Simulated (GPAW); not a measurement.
# Ge (I4_1/amd) in GPAW: further runs

The runs below take Ge through single point, relaxation of cell and atoms, with PBE, BLYP.

All numbers are computed with GPAW 26.7.0; they aren't measurements. Logs are shortened: lines on timing, memory, paths and dates and some standing lists are left out, and cuts for length are marked. The log counts tension as positive stress, the text compression.

## (1) Starting point

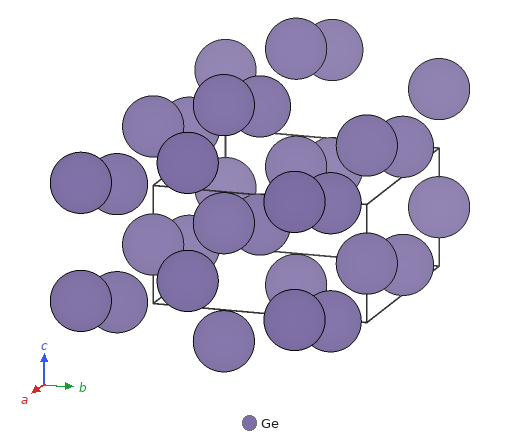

The structure, seen slightly off an axis (germanium purple).

This isn't the form of Ge at room conditions, which is diamond.

## (2) Single point, PBE

Input file run.py:

```python
from ase.dft.bandgap import bandgap
from ase.io import read, write
from ase.units import GPa
from gpaw import GPAW, PW

atoms = read('Ge.xyz')

calc = GPAW(mode=PW(600),
            xc='PBE',
            kpts={'size': (11, 11, 11), 'gamma': True},
            occupations={'name': 'methfessel-paxton', 'order': 0, 'width': 0.011},
            nbands=11,
            convergence={'density': 1e-05, 'energy': 1e-05},
            maxiter=150,
            txt='gpaw.txt')
atoms.calc = calc
energy = atoms.get_potential_energy()
forces = atoms.get_forces()
stress = atoms.get_stress()
calc.write('gs.gpw')
write('result.traj', atoms)
print(f'Energy: {energy:.6f} eV')
print('Forces (eV/A):')
print(forces.round(4))
print('Stress (GPa):', (stress / GPa).round(3))
print('Fermi level:', round(calc.get_fermi_level(), 4), 'eV')
print(f'Gap: {bandgap(calc)[0]:.4f} eV, direct: {bandgap(calc, direct=True)[0]:.4f} eV')
```

Input file Ge.xyz:

```xyz
2
Lattice="-2.5744897190 2.5744897190 1.3974126432 2.5744897190 -2.5744897190 1.3974126432 2.5744897190 2.5744897190 -1.3974126432" Properties=species:S:1:pos:R:3 pbc="T T T"
Ge     0.0000000000      0.0000000000      1.3974126432
Ge     2.5744897190      0.0000000000      0.6987063216
```

Potentials or basis: GPAW PAW data sets (gpaw-data 1.2.1), pw.

On the command line:

```sh
$ OMP_NUM_THREADS=1 python run.py
```

gpaw.txt:

```text
__  _  _
 | _ |_)|_||  |
 |__||  | ||/\| - 26.7.0

Input parameters:
  mode=PW(ecut=600.0),
  convergence={'density': 1e-05, 'energy': 1e-05},
  kpts=MonkhorstPack(size=(11, 11, 11), gamma=True),
  maxiter=150,
  nbands=11,
  occupations=Occupations(name='methfessel-paxton', order=0, width=0.011),
  xc=XC(name='PBE')

Diagonalizing LCAO Hamiltonian
Converting LCAO to pw mode

       Ge    Ge

Atoms  # Å, Bohr magnetons
|   | symbol |        x |        y |        z |    initial magnetic moments |
|---|--------|----------|----------|----------|-----------------------------|
| 0 |     Ge | 0.000000 | 0.000000 | 1.397413 | ( 0.0000,  0.0000,  0.0000) |
| 1 |     Ge | 2.574490 | 0.000000 | 0.698706 | ( 0.0000,  0.0000,  0.0000) |

Unit cell  # Å
| periodic |         x |         y |         z |  lengths |     angles |
|----------|-----------|-----------|-----------|----------|------------|
|      yes | -2.574490 |  2.574490 |  1.397413 | 3.899841 |  97.376984 |
|      yes |  2.574490 | -2.574490 |  1.397413 | 3.899841 |  97.376984 |
|      yes |  2.574490 |  2.574490 | -1.397413 | 3.899841 | 138.005201 |

Number of symmetries: 8
Symmetry operations  # r_c * U_cc + t_c -> r_c
|   | kind |            matrix            |
|---|------|------------------------------|
| 0 |  σ   |  1, 1, 1,  0, 0,-1,  0,-1, 0 |
| 1 |  E   |  1, 0, 0,  0, 1, 0,  0, 0, 1 |
| 2 |  C2  |  0, 1, 0,  1, 0, 0, -1,-1,-1 |
| 3 |  S4  |  0, 0, 1, -1,-1,-1,  0, 1, 0 |
| 4 |  σ   |  0, 0,-1,  1, 1, 1, -1, 0, 0 |
| 5 |  C2  |  0,-1, 0, -1, 0, 0,  0, 0,-1 |
| 6 |  C2  | -1, 0, 0,  0,-1, 0,  1, 1, 1 |
| 7 |  S4  | -1,-1,-1,  0, 0, 1,  1, 0, 0 |

BZ-sampling:
  Number of BZ points: 1331
  Number of IBZ points: 126

  Monkhorst-Pack size: [11, 11, 11]
  Monkhorst-Pack shift: [0, 0, 0]

K-points  # in reciprocal-cell coordinates
|     |                                coordinates |     weight |
|-----|--------------------------------------------|------------|
|   0 | (  0.00000000,   0.00000000,   0.00000000) | 0.00075131 |
|   1 | (  0.09090909,  -0.09090909,   0.00000000) | 0.00300526 |
|   2 | (  0.09090909,  -0.09090909,   0.09090909) | 0.00300526 |
|   3 | (  0.09090909,   0.00000000,   0.00000000) | 0.00601052 |
|   4 | (  0.09090909,   0.09090909,  -0.09090909) | 0.00150263 |
|   5 | (  0.18181818,  -0.18181818,   0.00000000) | 0.00300526 |
|   6 | (  0.18181818,  -0.18181818,   0.09090909) | 0.00601052 |
|   7 | (  0.18181818,  -0.18181818,   0.18181818) | 0.00300526 |
|   8 | (  0.18181818,  -0.09090909,   0.00000000) | 0.01202104 |
|   9 | (  0.18181818,  -0.09090909,   0.09090909) | 0.00601052 |
| ... |                                            |            |
| 125 | (  0.45454545,   0.45454545,   0.45454545) | 0.00601052 |

Plane wave coefficients: 1258
Cutoff: 600.0 eV

Spin-components: 1 (collinear spins)
Bands:           11
Projectors:      10
Spin-degeneracy: 2
Datatype:        complex128

Parallelization:
  kpt:    1
  domain: 1
  band:   1

Density:
  Valence electrons: 8.0
  Components: 1
  Grid points: [24 24 24]
  Charge: 0.0  # |e|

Potential:
  Grid points: [24 24 24]

species:
  Ge:
    name:    Germanium
    Z:       32.0
    valence: 4
    core:    28
    charge:  0.0  # [|e|]
    compensation charges:
      type: gauss
      rc: 0.32  # [Å]
      lmax: 2
    cutoffs:
      filter: 1.77  # [Å]
      core: 3.42  # [Å]
    projectors
    | kind |    occ | energy [eV] | rcut [Å] |
    |------|--------|-------------|----------|
    |   4s |  2.000 |     -11.726 |    1.005 |
    |   4p |  2.000 |      -3.896 |    1.005 |
    |    s |        |      15.485 |    1.005 |
    |    p |        |      23.315 |    1.005 |
    |    d |        |       0.000 |    1.005 |

    Using partial waves for Ge as LCAO basis

Reference energy: -114195.275705  # eV

eigensolver:
  PPCG
  Converge bands: occupied
  niter=2

density mixing:
  MSR1-Mixer
  Pratt-step length: 0.05
  Maximum mixing coefficient: 0.75
  Old densities: 10
  SVD Regularization: 0.005
  Good broyden scale: 1.0
  Trust region scale: 1.0
  Backstep threshold: 4.0
  History deletion threshold: 6.0
  Fourier metric: weight=20.0, sigma=0.015

occupation numbers:
  Methfessel-Paxton:
    width: 0.0110  # eV
    order: 0

poisson solver:
  ecut: 4800.0  # eV

xc functional:
  name: PBE with 2 nearest neighbor stencil

convergence criteria:
- Maximum integral of absolute [dens]ity change: 1e-05 electrons / valence electron
- Maximum [total energy] change in last 3 cyles: 1e-05 eV / valence electron
- Maximum integral of absolute [eigenst]ate change: 4e-08 eV^2 / valence electron
maximum number of iterations: 150

SCF iterations
|iter     | |      energy | eigst |  dens |
|---------|-|-------------|-------|-------|
|iter:   1| |   -8.581448 | -0.71 |       |
|iter:   2| |   -8.581860 | -3.09 | -1.18 |
|iter:   3| |   -8.578842 | -3.51 | -1.20 |
|iter:   4| |   -8.579122 | -4.36 | -1.71 |
|iter:   5| |   -8.579102 | -5.50 | -2.64 |
|iter:   6| |   -8.579103c| -7.20 | -3.73 |
|iter:   7| |   -8.579103c| -7.85c| -4.36 |
|iter:   8| |   -8.579103c| -8.86c| -5.11c|

Converged in 8 steps
Energy contributions relative to reference atoms: (reference = -114195.275705)

Energy contributions:
  Kinetic:          18.982251
  Coulomb:         -16.624605
  Zero:             -0.002969
  External:          0.000000
  Xc:              -10.933681
  Entropy:          -0.000195
  Spinorbit:         0.000000
  ----------------------------
  Free energy:      -8.579200
  Extrapolated:     -8.579103

dipole moment: (-3.292686, -13.537430, 4.567800)  # |e|*Ang

Fermi level: 8.058
Eigenvalues  # (at kpt = [0.000, 0.000, 0.000])
| band index |      eig [eV] | occ [0-2] |
|------------|---------------|-----------|
|          0 |        -5.294 |     2.000 |
|          1 |         3.947 |     2.000 |
|          2 |         5.669 |     2.000 |
|          3 |         5.669 |     2.000 |
|          4 |        11.275 |     0.000 |
|          5 |        15.637 |     0.000 |
|          6 |        15.637 |     0.000 |
|          7 |        16.171 |     0.000 |
|          8 |        16.394 |     0.000 |
|          9 |        19.375 |     0.000 |
|         10 |        20.294 |     0.000 |

No gap
No difference between direct/indirect transitions

Forces  # eV/Ang
|       x |       y |        z |
|---------|---------|----------|
| 0.00000 | 0.00000 |  0.00000 |  # Ge   0
| 0.00000 | 0.00000 | -0.00000 |  # Ge   1

Stress tensor  # eV/Ang^3
|         x |         y |         z |
|-----------|-----------|-----------|
| -0.018240 | -0.000000 | -0.000000 |
| -0.000000 | -0.018240 |  0.000000 |
| -0.000000 |  0.000000 | -0.021486 |

# Writing to gs.gpw (mode='')
```

Wall time 31 s (1 thread of Arm Neoverse V1, shared host); peak memory 0.19 GiB.

Results:

```yaml
Free_energy: -8.5792 eV
Pressure: 3.1 GPa
Band_gap_on_the_k_mesh: none (metal or under the smearing width)
```

Levels at points of the mesh, in eV from the Fermi level:
| k point | band 2 | band 3 | band 4 | band 5 | band 6 | band 7 |
| --- | --- | --- | --- | --- | --- | --- |
| (0.00, 0.00, 0.00) | -4.11 | -2.39 | -2.39 | 3.22 | 7.58 | 7.58 |

## (3) Relaxation of cell and atoms, PBE

Input file run.py:

```python
from ase import Atoms
from ase.filters import FrechetCellFilter
from ase.io import write
from ase.optimize import BFGS
from gpaw import GPAW, PW

atoms = Atoms(['Ge', 'Ge'],
              cell=[[-2.574489719, 2.574489719, 1.3974126432],
                    [2.574489719, -2.574489719, 1.3974126432],
                    [2.574489719, 2.574489719, -1.3974126432]],
              scaled_positions=[[0.5, 0.5, 0.0],
                                [0.25, 0.75, 0.5]],
              pbc=True)

calc = GPAW(mode=PW(600),
            xc='PBE',
            kpts={'size': (11, 11, 11), 'gamma': True},
            occupations={'name': 'fermi-dirac', 'width': 0.05},
            nbands=11,
            convergence={'density': 1e-05, 'forces': 0.0001},
            maxiter=150,
            txt='gpaw.txt')
atoms.calc = calc
opt = BFGS(FrechetCellFilter(atoms), trajectory='relax.traj', logfile='-')
done = opt.run(fmax=0.02, steps=60)
calc.write('gs.gpw')
write('result.traj', atoms)
print('Converged:', done)
print('Cell:', atoms.cell.cellpar().round(4))
print('Volume:', round(atoms.get_volume(), 4))
print(atoms.get_scaled_positions().round(5))
```

Potentials or basis: GPAW PAW data sets (gpaw-data 1.2.1), pw.

On the command line:

```sh
$ OMP_NUM_THREADS=1 python run.py
```

Run time: 2.8 min. Hardware: 1 thread of Arm Neoverse V1, shared host; peak memory 0.3 GiB.

Results (log left out):

```
Free energy                : -8.5987 eV
Relaxed volume             : 19.30 Å³/atom
Relaxed cell               : a = 3.956 Å, b = 3.956 Å, c = 3.956 Å, α = 97.33°, β = 97.33°, γ = 138.14°
Space group after relaxing : I4_1/amd (No. 141)
Energy gained by relaxing  : 7.3 meV/atom
Ionic steps                : 6
Pressure after relaxing    : -0.1 GPa
Band gap on the k mesh     : none (metal or under the smearing width)
```

Stress tensor (GPa, compression positive):
```
-0.03  0.00  0.00
 0.00 -0.03  0.00
 0.00  0.00 -0.15
```

Step by step:
```
step  energy change (eV)  largest force (eV/Å)  pressure (GPa)  volume (Å³)
   1              0.0000                0.0000            3.05        37.05
   2             -0.0049                0.0000            2.43        37.33
   3             -0.0144                0.0000            0.09        38.51
   4             -0.0144                0.0000            0.00        38.56
   5             -0.0145                0.0000           -0.03        38.57
   6             -0.0145                0.0000           -0.07        38.60
```

Final structure:
```
Ge
1.0
    -2.61286    2.61286    1.41342
     2.61286   -2.61286    1.41342
     2.61286    2.61286   -1.41342
Ge
2
Direct
  0.50000 0.50000 0.00000
  0.25000 0.75000 0.50000
```

Levels at points of the mesh, in eV from the Fermi level:
```
           k point  band 2  band 3  band 4  band 5  band 6  band 7
(0.00, 0.00, 0.00)   -4.24   -2.24   -2.24    3.34    7.32    7.32
```

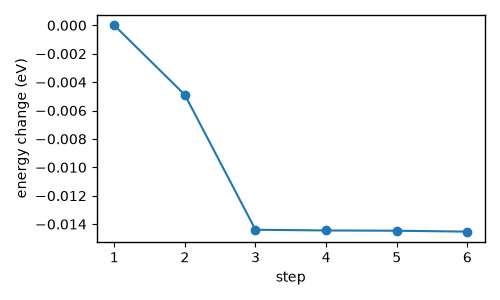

Energy along the run.

Caveat: later steps reuse the first step's grids. PBE usually gives volumes a little too large and moduli too small.

## (4) Relaxation of cell and atoms, BLYP

Input file run.py:

```python
from ase.filters import FrechetCellFilter
from ase.io import read, write
from ase.optimize import BFGS
from gpaw import GPAW, PW, setup_paths

setup_paths.insert(0, '.')

atoms = read('POSCAR')

calc = GPAW(mode=PW(600),
            xc='BLYP',
            kpts={'size': (11, 11, 11), 'gamma': True},
            occupations={'name': 'fermi-dirac', 'width': 0.05},
            nbands=11,
            convergence={'density': 1e-05, 'forces': 0.0001},
            eigensolver='davidson',
            maxiter=150,
            txt='gpaw.txt')
atoms.calc = calc
opt = BFGS(FrechetCellFilter(atoms), trajectory='relax.traj', logfile='-')
done = opt.run(fmax=0.02, steps=40)
calc.write('gs.gpw')
write('result.traj', atoms)
print('Converged:', done)
print('Cell:', atoms.cell.cellpar().round(4))
print('Volume:', round(atoms.get_volume(), 4))
print(atoms.get_scaled_positions().round(5))
```

Input file POSCAR:

```
Ge
1.0
   -2.5744897190      2.5744897190      1.3974126432
    2.5744897190     -2.5744897190      1.3974126432
    2.5744897190      2.5744897190     -1.3974126432
Ge
2
Direct
    0.5000000000      0.5000000000      0.0000000000
    0.2500000000      0.7500000000      0.5000000000
```

Potentials or basis: PAW data sets generated in the run's folder for this functional, pw.

On the command line:

```sh
$ gpaw-setup -f BLYP Ge
$ OMP_NUM_THREADS=1 python run.py
```

Wall time 2.6 min (1 thread of Arm Neoverse V1, shared host); peak memory 0.32 GiB.

The run converged. Its results:

```
Free energy                : -6.8930 eV
Relaxed volume             : 21.22 Å³/atom
Relaxed cell               : a = 4.081 Å, b = 4.081 Å, c = 4.081 Å, α = 97.37°, β = 97.37°, γ = 138.04°
Space group after relaxing : I4_1/amd (No. 141)
Energy gained by relaxing  : 71.5 meV/atom
Ionic steps                : 5
Pressure after relaxing    : 0.0 GPa
Band gap on the k mesh     : none (metal or under the smearing width)
```

Stress tensor (GPa, compression positive):
```
-0.04  0.00  0.00
 0.00 -0.04  0.00
 0.00  0.00  0.09
```

Step by step:
```tsv
step	energy change (eV)	largest force (eV/Å)	pressure (GPa)	volume (Å³)
1	0.0000	0.0000	9.57	37.05
2	-0.0474	0.0000	7.47	37.94
3	-0.1405	0.0000	0.95	41.70
4	-0.1429	0.0000	0.12	42.34
5	-0.1429	0.0000	0.00	42.44
```

Final structure:
```
CELL_PARAMETERS angstrom
-2.69455 2.69455 1.46142
2.69455 -2.69455 1.46142
2.69455 2.69455 -1.46142
ATOMIC_POSITIONS crystal
Ge 0.50000 0.50000 0.00000
Ge 0.25000 0.75000 0.50000
```

Levels at points of the mesh, in eV from the Fermi level:
| k point | band 1 | band 2 | band 3 | band 4 | band 5 | band 6 | band 7 |
| --- | --- | --- | --- | --- | --- | --- | --- |
| (0.00, 0.00, 0.00) | -12.16 | -4.69 | -1.90 | -1.90 | 4.04 | 6.64 | 6.64 |

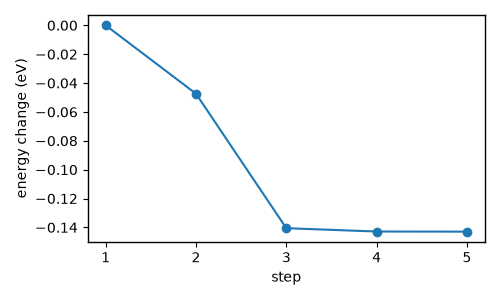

Energy along the run.

Caveat: later steps reuse the first step's grids.

## (5) Single point, PBE

Input file run.py:

```python
from ase.dft.bandgap import bandgap
from ase.io import read, write
from ase.units import GPa
from gpaw import GPAW, PW

atoms = read('POSCAR')

calc = GPAW(mode=PW(600),
            xc='PBE',
            kpts={'size': (11, 11, 11), 'gamma': True},
            occupations={'name': 'methfessel-paxton', 'order': 0, 'width': 0.012},
            nbands=11,
            convergence={'density': 1e-05, 'energy': 1e-05},
            maxiter=150,
            txt='gpaw.txt')
atoms.calc = calc
energy = atoms.get_potential_energy()
forces = atoms.get_forces()
stress = atoms.get_stress()
calc.write('gs.gpw')
write('result.traj', atoms)
print(f'Energy: {energy:.6f} eV')
print('Forces (eV/A):')
print(forces.round(4))
print('Stress (GPa):', (stress / GPa).round(3))
print('Fermi level:', round(calc.get_fermi_level(), 4), 'eV')
print(f'Gap: {bandgap(calc)[0]:.4f} eV, direct: {bandgap(calc, direct=True)[0]:.4f} eV')
```

POSCAR is that of step 4.

Potentials or basis: GPAW PAW data sets (gpaw-data 1.2.1), pw.

On the command line:

```sh
$ OMP_NUM_THREADS=1 python run.py
```

It took 31 s on 1 thread of Arm Neoverse V1, shared host; peak memory 0.19 GiB.

It converged, with:

| Item | Value |
| --- | --- |
| Free energy | -8.5792 eV |
| Pressure | 3.1 GPa |
| Band gap on the k mesh | none (metal or under the smearing width) |

Stress tensor (GPa, compression positive):
```
2.92 0.00 0.00
0.00 2.92 0.00
0.00 0.00 3.43
```

Levels at points of the mesh, in eV from the Fermi level:
| k point | band 1 | band 2 | band 3 | band 4 | band 5 | band 6 | band 7 |
| --- | --- | --- | --- | --- | --- | --- | --- |
| (0.00, 0.00, 0.00) | -13.35 | -4.11 | -2.39 | -2.39 | 3.22 | 7.58 | 7.58 |

## (6) Summary

```csv
task,level,potentials or basis,cell,smearing,optimizer,fmax,max steps,convergence,eigensolver,gap on the mesh (eV),pressure (GPa),V0 (Å³/atom)
single point,PBE,"GPAW PAW data sets (gpaw-data 1.2.1), pw",as given,gaussian 0.011 eV,-,-,-,-,-,none,3.1,-
relaxation of cell and atoms,PBE,"GPAW PAW data sets (gpaw-data 1.2.1), pw",relaxed,fermi-dirac 0.05 eV,BFGS,0.02 eV/Å,60,density=1e-05 forces=0.0001,-,none,-0.1,19.30
relaxation of cell and atoms,BLYP,"PAW data sets generated in the run's folder for this functional, pw",relaxed,fermi-dirac 0.05 eV,BFGS,0.02 eV/Å,40,density=1e-05 forces=0.0001,davidson,none,0.0,21.22
single point,PBE,"GPAW PAW data sets (gpaw-data 1.2.1), pw",as given,gaussian 0.012 eV,-,-,-,-,-,none,3.1,-
```

Alike in all rows: no spin polarisation; k mesh 11 × 11 × 11; cutoff (eV) 600.

Caveats: later steps reuse the first step's grids (some runs).

Absolute energies hang on the potentials; compare differences alone.
